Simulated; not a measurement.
# Geometry relaxation of BeB$_{17}$N$_{18}$ (part 1 of 3)

BeB$_{17}$N$_{18}$ (defect cell, 36 atoms in the cell), computed with DFT PBE, scalar-relativistic, plane waves, PAW, spin-polarised.

The structure derives from a Materials Project entry. It belongs to a series of runs on one base structure; here: Be on a B site (c), charge +0, atoms relaxed at the host's cell.

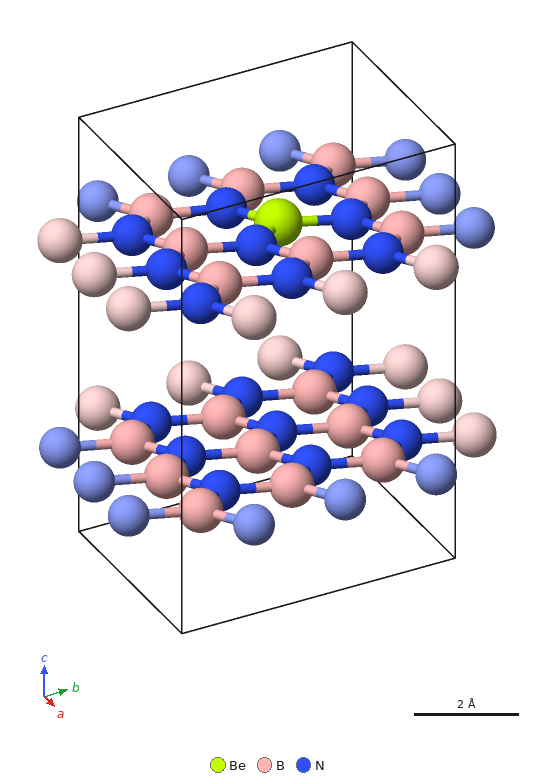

*The structure as given in the input (ball-and-stick view of the cell of the calculation, seen slightly off an axis; neighbours outside the cell are drawn fainter).*

Near neighbours in the crystal (not all of them lie inside the picture): Be has 3 N at 1.36 to 1.47 Å; B has 3 N at 1.39 to 1.53 Å; N has 3 B at 1.45 Å; N has 2 B at 1.39 to 1.53 Å and 1 Be at 1.36 to 1.47 Å.

## The input
```yaml
crystal:
  lattice:
    - [3.7682717313, -6.5268380953, 0.0]
    - [-7.5365434625, 0.0, 0.0]
    - [0.0, 0.0, -8.3431560662]
  atoms:
    - { symbol: Be, position: [0.4524151556, 0.5596220482, 0.7558211862], spin: 0.25 }
    - { symbol: B, position: [0.1111111111, 0.5555555556, 0.75] }
    - { symbol: B, position: [0.7777777778, 0.5555555556, 0.75] }
    - { symbol: B, position: [0.4444444444, 0.2222222222, 0.75] }
    - { symbol: B, position: [0.1111111111, 0.2222222222, 0.75] }
    - { symbol: B, position: [0.7777777778, 0.2222222222, 0.75] }
    - { symbol: B, position: [0.4444444444, 0.8888888889, 0.75] }
    - { symbol: B, position: [0.1111111111, 0.8888888889, 0.75] }
    - { symbol: B, position: [0.7777777778, 0.8888888889, 0.75] }
    - { symbol: B, position: [0.5555555556, 0.4444444444, 0.25] }
    - { symbol: B, position: [0.2222222222, 0.4444444444, 0.25] }
    - { symbol: B, position: [0.8888888889, 0.4444444444, 0.25] }
    - { symbol: B, position: [0.5555555556, 0.1111111111, 0.25] }
    - { symbol: B, position: [0.2222222222, 0.1111111111, 0.25] }
    - { symbol: B, position: [0.8888888889, 0.1111111111, 0.25] }
    - { symbol: B, position: [0.5555555556, 0.7777777778, 0.25] }
    - { symbol: B, position: [0.2222222222, 0.7777777778, 0.25] }
    - { symbol: B, position: [0.8888888889, 0.7777777778, 0.25] }
    - { symbol: "N", position: [0.4444444444, 0.5555555556, 0.25] }
    - { symbol: "N", position: [0.1111111111, 0.5555555556, 0.25] }
    - { symbol: "N", position: [0.7777777778, 0.5555555556, 0.25] }
    - { symbol: "N", position: [0.4444444444, 0.2222222222, 0.25] }
    - { symbol: "N", position: [0.1111111111, 0.2222222222, 0.25] }
    - { symbol: "N", position: [0.7777777778, 0.2222222222, 0.25] }
    - { symbol: "N", position: [0.4444444444, 0.8888888889, 0.25] }
    - { symbol: "N", position: [0.1111111111, 0.8888888889, 0.25] }
    - { symbol: "N", position: [0.7777777778, 0.8888888889, 0.25] }
    - { symbol: "N", position: [0.5442199008, 0.4437649286, 0.7443363054], spin: 0.25 }
    - { symbol: "N", position: [0.2278610462, 0.4538904372, 0.7543870015], spin: 0.25 }
    - { symbol: "N", position: [0.8888888889, 0.4444444444, 0.75] }
    - { symbol: "N", position: [0.5555555556, 0.1111111111, 0.75] }
    - { symbol: "N", position: [0.2222222222, 0.1111111111, 0.75] }
    - { symbol: "N", position: [0.8888888889, 0.1111111111, 0.75] }
    - { symbol: "N", position: [0.5642112924, 0.7840148853, 0.7506395271], spin: 0.25 }
    - { symbol: "N", position: [0.2222222222, 0.7777777778, 0.75] }
    - { symbol: "N", position: [0.8888888889, 0.7777777778, 0.75] }
  host:
    lattice:
      - [2.5121811542, 0.0, 0.0]
      - [-1.2560905771, 2.1756126984, 0.0]
      - [0.0, 0.0, 8.3431560662]
    atoms:
      - { symbol: B, position: [0.3333333333, 0.6666666667, 0.25] }
      - { symbol: B, position: [0.6666666667, 0.3333333333, 0.75] }
      - { symbol: "N", position: [0.3333333333, 0.6666666667, 0.75] }
      - { symbol: "N", position: [0.6666666667, 0.3333333333, 0.25] }
basis:
  ecutwfc: 420
  xc_grid: 2
kpoints:
  mp_grid: { grid: [2, 2, 2], shift: [0.0, 0.0, 0.0] }
hamiltonian:
  xc: pbe
scf:
  occupations: { method: gaussian, width: 0.01 }
output:
  forces: true
  stress: false
  eigenvalues: true
  populations: true
  charged_corrections:
    defect_position: [0.44444444, 0.55555556, 0.75]
    epsilon: [[5.4678, 0.0, 0.0], [0.0, 5.4678, 0.0], [0.0, 0.0, 2.1413]]
  write_density: true
  write_potential: true
  elf: true
  volumetric_format: npy
magnetization:
  spin_polarized: true
relax:
  adjacent_minimum: "off"
  f_tol: 0.025
  max_steps: 45
```

Launch command:
```bash
dft run input.yaml --threads 4 --pin off --max-ram 10240MiB --backend cpu --events-out ev --progress --plain --runs-dir out
```

## The program's output
```
Engine: dft, aarch64-unknown-linux-gnu
Pseudopotentials: kind: paw
Pseudopotential: Be, paw, valence charge 2, recommended cutoff 420 eV (normal), Be.paw
Pseudopotential: B, paw, valence charge 3, recommended cutoff 420 eV (normal), B.paw
Pseudopotential: N, paw, valence charge 5, recommended cutoff 420 eV (normal), N.paw
Functional definition: PBE
  parameter kappa = 0.804
  parameter beta = 0.06672455060314922
  exchange = pbe_x(kappa = kappa, mu = beta*pi^2/3)
  correlation = pbe_c(beta = beta)
Crystal: 36 atoms, lattice volume = 410.398 Å³
Basis set: ecut = 420 eV, 8031 PW (Γ), exchange–correlation on 108×108×120 points (8 copies of the dense FFT grid, shifted against one another)
Bands: 108, of which v1, the nominal top of the filled ones, is band 72 counted from 1 (71 counted from 0)
Symmetry: 1 space group operations
Space group: P1 (ITA 1), of the structure as read, at distance tolerance 7.4e-5 Å
Magnetic group: BNS 1.1 (UNI 1), of the structure as read, at distance tolerance 7.4e-5 Å
k-points: 8
Non-local potential: Be, projectors of the file, l = 0: 2, l = 1: 2, l = 2: 1
Non-local potential: B, projectors of the file, l = 0: 2, l = 1: 2, l = 2: 1
Non-local potential: N, projectors of the file, l = 0: 2, l = 1: 2, l = 2: 1
PAW form: soft (Blöchl's): semilocal exchange-correlation on the pseudo side does not see the compensation charge
PAW one-centre angular grid: Be, 110 points (default); XC on 64 Gauss nodes
PAW one-centre angular grid: B, 110 points (default); XC on 64 Gauss nodes
PAW one-centre angular grid: N, 110 points (default); XC on 64 Gauss nodes
Starting moments: Σ|m| = 1 μB on 4 of 36 sites
Initial wavefunctions: pseudopotential atomic-orbital guess
Functional: x = pbe(κ = 0.804, μ = 0.2195149727645171), c = pbe(β = 0.06672455060314922)
SCF iter   1: F=—  HF=-9723.295620 eV  |F-HF|=—  |Δ(HF+E_count)|=         —  Δρ=6.85e-2 (↑6.40e-2 ↓6.85e-2)  dr2=7.86e1  dr2_m=1.10e-1  M=0.000 μB ∫|m|=0.138 μB  β_m=0.30  ethr=3.10e-3  ⟨swp⟩=6.4  Hψ=8086  notcnv=0  defer=173
preconditioner: auto → Resta (q_TF=auto, 2.289 Å⁻¹)  ε∞=2.7  [insulator: Δε(μ)=0.065 eV  Ē_g=16.683 eV  σ=0.010 eV  W_gap=1.00  n_scr=84 (ndim 8)  ℏωp=21.9 eV  f_vac=0.075  D(μ)=0.00/eV (n_scr^D=0)  ε∞_Penn≈2.7]
spin=Collinear: Resta preconditioning applied to the charge; magnetization (m = ρ↑ − ρ↓) channel mixes plain (no charge-response kernel on spin).
SCF iter   2: F=—  HF=-9705.098956 eV  |F-HF|=—  |Δ(HF+E_count)|=    1.82e1  Δρ=3.80e-2 (↑3.63e-2 ↓3.80e-2)  dr2=2.38e1  dr2_m=5.23e-2  M=0.000 μB ∫|m|=0.144 μB  β_m=0.30  ethr=3.10e-3  ⟨swp⟩=3.0  Hψ=3312  notcnv=0  defer=450
SCF iter   3: F=—  HF=-9697.690362 eV  |F-HF|=—  |Δ(HF+E_count)|=    7.41e0  Δρ=1.86e-2 (↑1.86e-2 ↓1.84e-2)  dr2=4.58e0  dr2_m=2.82e-2  M=0.000 μB ∫|m|=0.114 μB  β_m=0.30  ethr=3.10e-3  ⟨swp⟩=2.4  Hψ=3271  notcnv=0  defer=466
SCF iter   4: F=—  HF=-9696.236761 eV  |F-HF|=—  |Δ(HF+E_count)|=    1.45e0  Δρ=8.40e-3 (↑8.40e-3 ↓8.09e-3)  dr2=8.92e-1  dr2_m=1.52e-2  M=0.000 μB ∫|m|=0.089 μB  β_m=0.30  ethr=3.10e-3  ⟨swp⟩=3.0  Hψ=2217  notcnv=0  defer=461
SCF iter   5: F=—  HF=-9696.017961 eV  |F-HF|=—  |Δ(HF+E_count)|=   2.19e-1  Δρ=2.85e-3 (↑2.80e-3 ↓2.85e-3)  dr2=8.21e-2  dr2_m=8.24e-3  M=0.000 μB ∫|m|=0.070 μB  β_m=0.30  ethr=6.24e-4  ⟨swp⟩=3.9  Hψ=3174  notcnv=0  defer=451
SCF iter   6: F=—  HF=-9696.056380 eV  |F-HF|=—  |Δ(HF+E_count)|=   3.84e-2  Δρ=1.45e-3 (↑1.45e-3 ↓1.34e-3)  dr2=1.62e-2  dr2_m=4.58e-3  M=0.000 μB ∫|m|=0.054 μB  β_m=0.30  ethr=5.74e-5  ⟨swp⟩=3.1  Hψ=2215  notcnv=0  defer=451
SCF iter   7: F=—  HF=-9696.065408 eV  |F-HF|=—  |Δ(HF+E_count)|=   9.03e-3  Δρ=9.50e-4 (↑9.50e-4 ↓8.57e-4)  dr2=1.78e-3  dr2_m=2.57e-3  M=0.000 μB ∫|m|=0.043 μB  β_m=0.30  ethr=1.14e-5  ⟨swp⟩=3.5  Hψ=2270  notcnv=0  defer=451
Mixer restart at iter 7: flushing history
spin-set hold released at iteration 7 (site moments contracting): the magnetisation degrees of freedom join the quasi-Newton model from the next iteration; the mixer history was flushed
SCF iter   8: F=—  HF=-9696.066653 eV  |F-HF|=—  |Δ(HF+E_count)|=   1.25e-3  Δρ=6.87e-4 (↑6.87e-4 ↓6.72e-4)  dr2=1.02e-3  dr2_m=1.46e-3  M=0.000 μB ∫|m|=0.034 μB  β_m=0.65  ethr=1.24e-6  ⟨swp⟩=1.8  Hψ=1786  notcnv=0  defer=451
SCF iter   9: F=—  HF=-9696.069583 eV  |F-HF|=—  |Δ(HF+E_count)|=   2.93e-3  Δρ=1.66e-4 (↑1.66e-4 ↓7.61e-5)  dr2=2.47e-4  dr2_m=1.68e-5  M=0.000 μB ∫|m|=0.006 μB  β_m=0.57  ethr=7.11e-7  ⟨swp⟩=2.9  Hψ=2530  notcnv=0  defer=451
SCF iter  10: F=—  HF=-9696.069600 eV  |F-HF|=—  |Δ(HF+E_count)|=   1.65e-5  Δρ=4.29e-5 (↑4.00e-5 ↓4.29e-5)  dr2=1.23e-5  dr2_m=4.39e-6  M=0.000 μB ∫|m|=0.003 μB  β_m=0.79  ethr=1.09e-8  ⟨swp⟩=27.9  Hψ=21198  notcnv=0
SCF iter  11: F=—  HF=-9696.069619 eV  |F-HF|=—  |Δ(HF+E_count)|=   1.96e-5  Δρ=1.05e-5 (↑1.05e-5 ↓7.01e-6)  dr2=1.19e-6  dr2_m=6.45e-8  M=0.000 μB ∫|m|=0.000 μB  β_m=0.76  ethr=8.59e-9  ⟨swp⟩=12.6  Hψ=12716  notcnv=0
SCF iter  12: F=-9696.069619 eV  HF=-9696.069620 eV  |F-HF|=2.41e-7  |Δ(HF+E_count)|=   2.96e-7  Δρ=4.95e-6 (↑4.35e-6 ↓4.95e-6)  dr2=3.51e-7  dr2_m=5.54e-9  M=0.000 μB ∫|m|=0.000 μB  ethr=8.29e-10  ⟨swp⟩=10.9  Hψ=11072  notcnv=0
WARN: the starting moments were not kept: the SCF closed with an absolute magnetisation of 1.2e-4 μB, where they sum to 1 μB in size (4 sites). That is at most 0.1 of that sum. Measured as dr2_m measures the in/out step, that magnetisation stands 8.5e-10 eV from none, at or under the dr2_threshold of 1.6e-5 eV: it is no larger than a step whose dr2_m would equal this threshold. The system may hold no moment; this SCF shows only that its start led to no more than that. To try another start: raise the starting moments (crystal.atoms[].spin, magnetization.per_species, magnetization.initial_magnetization, or on a non-collinear deck that types none of these the spinor_matrix: blocks that start its atoms; where the total moment is fixed, keep their sum and leave initial_magnetization as it is; typed ones take the place of any that the run laid by itself, positive ones on a crystal's lanthanoids without a Hubbard term where scf.initial_density.shell_occupations: [] is typed) or, if the notice of its spin-set hold's release reads "site moments contracting" or "site moments show no strong build", lengthen the hold (scf.mixing.spin_hold: { on: { confirm: 4 } }). Each may lead to a state that holds a moment. A second SCF, from the converged charge density, with the starting moments and any scf.initial_density.shell_occupations laid on it anew, would have followed, and was not run: the deck does not ask for one (magnetization.retry_lost_moments is false, the default). To let it run, set magnetization.retry_lost_moments: true and run the deck again, where that key's refused combinations let it; where memory then withholds it, that run's warning says so.
SCF 1 converged in 12 iterations: F = -9696.069619 eV  dr2 = 3.51e-7
  greatest PAW one-centre occupation: 0.811 electrons in one spin orbital (limit 2), on the N atom at site 27 (counted from 0), in its partial waves of l = 0
relax step   1: F+E_penalty+E_count = -9696.06961930 eV  Δ(F+E_penalty+E_count) = +0.000e0 eV  max|allowed force component| = 8.125e0 eV/Å  Δτ_max = 0.0000 Å  (12 SCF iters, dr2 threshold 1.56e-5 eV, accepted)
Initial density: handed on by an earlier stage of this run
Starting moments: Σ|m| = 1 μB on 4 of 36 sites; this step starts from the density that it was given
Initial wavefunctions: those handed on with the density
iter 1 solved again at ethr=1.70e-4 eV; its pass at ethr=3.10e-3 eV (dr2=2.43e-1 eV) is discarded
SCF iter   1: F=—  HF=-9697.202040 eV  |F-HF|=—  |Δ(HF+E_count)|=         —  Δρ=4.32e-3 (↑3.69e-3 ↓4.32e-3)  dr2=2.45e-1  dr2_m=1.24e-3  M=0.000 μB ∫|m|=0.013 μB  β_m=0.30  ethr=1.70e-4  ⟨swp⟩=1.6  Hψ=5654  notcnv=0  defer=452
preconditioner: auto → Resta (q_TF=auto, 2.289 Å⁻¹)  ε∞=3.1  [insulator: Δε(μ)=0.037 eV  Ē_g=15.200 eV  σ=0.010 eV  W_gap=0.99  n_scr=84 (ndim 8)  ℏωp=21.9 eV  f_vac=0.229  D(μ)=1.37/eV (n_scr^D=2)  ε∞_Penn≈3.1]
spin=Collinear: Resta preconditioning applied to the charge; magnetization (m = ρ↑ − ρ↓) channel mixes plain (no charge-response kernel on spin).
SCF iter   2: F=—  HF=-9697.150263 eV  |F-HF|=—  |Δ(HF+E_count)|=   5.18e-2  Δρ=2.81e-3 (↑2.35e-3 ↓2.81e-3)  dr2=9.26e-2  dr2_m=6.80e-4  M=0.000 μB ∫|m|=0.009 μB  β_m=0.53  ethr=1.70e-4  ⟨swp⟩=2.0  Hψ=1757  notcnv=0  defer=452
SCF iter   3: F=—  HF=-9697.121262 eV  |F-HF|=—  |Δ(HF+E_count)|=   2.90e-2  Δρ=5.31e-4 (↑4.99e-4 ↓5.31e-4)  dr2=2.56e-3  dr2_m=4.98e-5  M=0.000 μB ∫|m|=0.003 μB  β_m=0.51  ethr=6.47e-5  ⟨swp⟩=2.4  Hψ=2470  notcnv=0  defer=452
SCF iter   4: F=—  HF=-9697.120894 eV  |F-HF|=—  |Δ(HF+E_count)|=   3.68e-4  Δρ=1.84e-4 (↑1.84e-4 ↓1.71e-4)  dr2=2.56e-4  dr2_m=1.16e-5  M=0.000 μB ∫|m|=0.001 μB  β_m=0.71  ethr=1.79e-6  ⟨swp⟩=2.0  Hψ=2479  notcnv=0  defer=452
iter 5 did not close the SCF: its close was put off for a magnetic moment that had not settled (scf_convergence_deferred on its scf_iter line)
SCF iter   5: F=-9697.120901 eV  HF=-9697.120924 eV  |F-HF|=2.36e-5  |Δ(HF+E_count)|=   3.03e-5  Δρ=5.02e-5 (↑5.02e-5 ↓4.88e-5)  dr2=4.37e-5  dr2_m=2.86e-7  M=0.000 μB ∫|m|=0.000 μB  β_m=0.65  ethr=6.99e-8  ⟨swp⟩=21.2  Hψ=16996  notcnv=0
SCF iter   6: F=-9697.120921 eV  HF=-9697.120920 eV  |F-HF|=8.46e-7  |Δ(HF+E_count)|=   3.79e-6  Δρ=1.46e-5 (↑1.45e-5 ↓1.46e-5)  dr2=4.68e-6  dr2_m=1.53e-8  M=0.000 μB ∫|m|=0.000 μB  ethr=3.06e-8  ⟨swp⟩=10.6  Hψ=12339  notcnv=0
the starting moments were not kept: the SCF closed with an absolute magnetisation of 1.1e-4 μB, where they sum to 1 μB in size (4 sites). That is at most 0.1 of that sum. Measured as dr2_m measures the in/out step, that magnetisation stands 1.9e-9 eV from none, at or under the dr2_threshold of 1.0e-4 eV: it is no larger than a step whose dr2_m would equal this threshold.
SCF 2 converged in 6 iterations: F = -9697.120921 eV  dr2 = 4.68e-6
  greatest PAW one-centre occupation: 0.807 electrons in one spin orbital (limit 2), on the N atom at site 27 (counted from 0), in its partial waves of l = 0
relax step   2: F+E_penalty+E_count = -9697.12092118 eV  Δ(F+E_penalty+E_count) = -1.051e0 eV  max|allowed force component| = 3.167e0 eV/Å  Δτ_max = 0.0909 Å  (6 SCF iters, dr2 threshold 1.00e-4 eV, accepted)
SCF iter   1: F=—  HF=-9697.464026 eV  |F-HF|=—  |Δ(HF+E_count)|=         —  Δρ=3.92e-3 (↑3.36e-3 ↓3.92e-3)  dr2=2.02e-1  dr2_m=9.19e-4  M=0.004 μB ∫|m|=0.014 μB  β_m=0.30  ethr=1.48e-3  ⟨swp⟩=3.9  Hψ=3572  notcnv=0  defer=450
preconditioner: auto → Resta (q_TF=auto, 2.289 Å⁻¹)  ε∞=3.1  [insulator: Δε(μ)=0.021 eV  Ē_g=15.218 eV  σ=0.010 eV  W_gap=0.86  n_scr=84 (ndim 8)  ℏωp=21.9 eV  f_vac=0.230  D(μ)=17.87/eV (n_scr^D=144)  ε∞_Penn≈3.1]
spin=Collinear: Resta preconditioning applied to the charge; magnetization (m = ρ↑ − ρ↓) channel mixes plain (no charge-response kernel on spin).
SCF iter   2: F=—  HF=-9697.420486 eV  |F-HF|=—  |Δ(HF+E_count)|=   4.35e-2  Δρ=2.49e-3 (↑2.08e-3 ↓2.49e-3)  dr2=7.24e-2  dr2_m=5.06e-4  M=0.000 μB ∫|m|=0.009 μB  β_m=0.50  ethr=1.42e-4  ⟨swp⟩=2.0  Hψ=2437  notcnv=0  defer=452
SCF iter   3: F=—  HF=-9697.397977 eV  |F-HF|=—  |Δ(HF+E_count)|=   2.25e-2  Δρ=6.66e-4 (↑6.05e-4 ↓6.66e-4)  dr2=4.20e-3  dr2_m=6.04e-5  M=-0.000 μB ∫|m|=0.003 μB  β_m=0.49  ethr=5.06e-5  ⟨swp⟩=2.9  Hψ=2356  notcnv=0  defer=452
SCF iter   4: F=—  HF=-9697.397219 eV  |F-HF|=—  |Δ(HF+E_count)|=   7.58e-4  Δρ=2.00e-4 (↑2.00e-4 ↓1.82e-4)  dr2=3.00e-4  dr2_m=1.07e-5  M=-0.000 μB ∫|m|=0.002 μB  β_m=0.66  ethr=2.94e-6  ⟨swp⟩=2.0  Hψ=2460  notcnv=0  defer=452
iter 5 did not close the SCF: its close was put off for a magnetic moment that had not settled (scf_convergence_deferred on its scf_iter line)
SCF iter   5: F=-9697.397261 eV  HF=-9697.397257 eV  |F-HF|=3.49e-6  |Δ(HF+E_count)|=   3.85e-5  Δρ=5.05e-5 (↑5.05e-5 ↓4.54e-5)  dr2=2.85e-5  dr2_m=6.88e-7  M=-0.000 μB ∫|m|=0.000 μB  β_m=0.75  ethr=6.99e-8  ⟨swp⟩=21.4  Hψ=17383  notcnv=0
SCF iter   6: F=-9697.397263 eV  HF=-9697.397268 eV  |F-HF|=5.14e-6  |Δ(HF+E_count)|=   1.04e-5  Δρ=2.28e-5 (↑2.27e-5 ↓2.28e-5)  dr2=9.84e-6  dr2_m=1.50e-8  M=0.000 μB ∫|m|=0.000 μB  ethr=1.99e-8  ⟨swp⟩=11.1  Hψ=12406  notcnv=0
the starting moments were not kept: the SCF closed with an absolute magnetisation of 9.1e-5 μB, where they sum to 1 μB in size (4 sites). That is at most 0.1 of that sum. Measured as dr2_m measures the in/out step, that magnetisation stands 1.0e-9 eV from none, at or under the dr2_threshold of 1.0e-4 eV: it is no larger than a step whose dr2_m would equal this threshold.
SCF 3 converged in 6 iterations: F = -9697.397263 eV  dr2 = 9.84e-6
  greatest PAW one-centre occupation: 0.806 electrons in one spin orbital (limit 2), on the N atom at site 27 (counted from 0), in its partial waves of l = 0
relax step   3: F+E_penalty+E_count = -9697.39726253 eV  Δ(F+E_penalty+E_count) = -2.763e-1 eV  max|allowed force component| = 6.860e-2 eV/Å  Δτ_max = 0.0771 Å  (6 SCF iters, dr2 threshold 1.00e-4 eV, accepted)
```

Cost: the PBE relaxation behind this (36 atoms in its input) took 77 s (wall time) on 4 threads of Arm Neoverse V2, with a peak memory of 1.6 GiB. The machine was shared, and the program was a development build.
